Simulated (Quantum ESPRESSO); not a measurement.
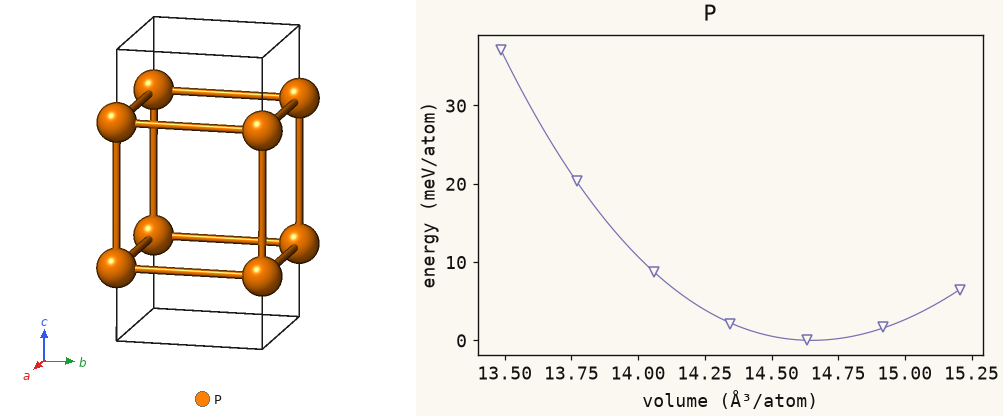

Plotted: energy against volume for P, space group P2/m (No. 10). The conventional cell is drawn beside the plot.

The given structure:
```
P
1.0
     2.42469    0.00000    0.00000
     0.00000    2.43854    0.00000
    -0.02031    0.00000    4.85243
P
2
Direct
  0.00000 0.00000 0.74943
  0.00000 0.00000 0.25057
```

Method: plane-wave DFT, no spin polarisation; energies at scaled volumes of the given cell, shape and fractions fixed, counted from the fit's minimum, third-order Birch-Murnaghan fit (Quantum ESPRESSO 7.5). Level: PBE.

k mesh 11×11×6; occupations Fermi–Dirac; smearing width 0.05 eV; potentials SSSP 1.3 efficiency PBE; wave cutoff 748.3 eV; density cutoff 5987 eV.

From this curve and the settings, what does the calculation give for the pressure at the same points?

The pressure falls from 10.87 GPa at volume 13.48 Å³/atom to −3.52 GPa at 15.21 Å³/atom, and changes sign near 14.63 Å³/atom.

| volume (Å³/atom) | pressure (GPa) |
| --- | --- |
| 13.48 | 10.87 |
| 13.77 | 7.93 |
| 14.06 | 5.06 |
| 14.35 | 2.35 |
| 14.63 | 0.01 |
| 14.92 | −1.80 |
| 15.21 | −3.52 |

Caveats: the atomic fractions, and in a volume scan the shape, are frozen while scaling, which makes layered, chain and framework solids too stiff.

Cost: the PBE equation of state behind this (2 atoms in its input) took 3.6 min (wall time) on one thread of Arm Neoverse V2. Launch command: `OMP_NUM_THREADS=1 pw.x -in pw.in > pw.out`. The host was shared with other jobs, which can slow a run.
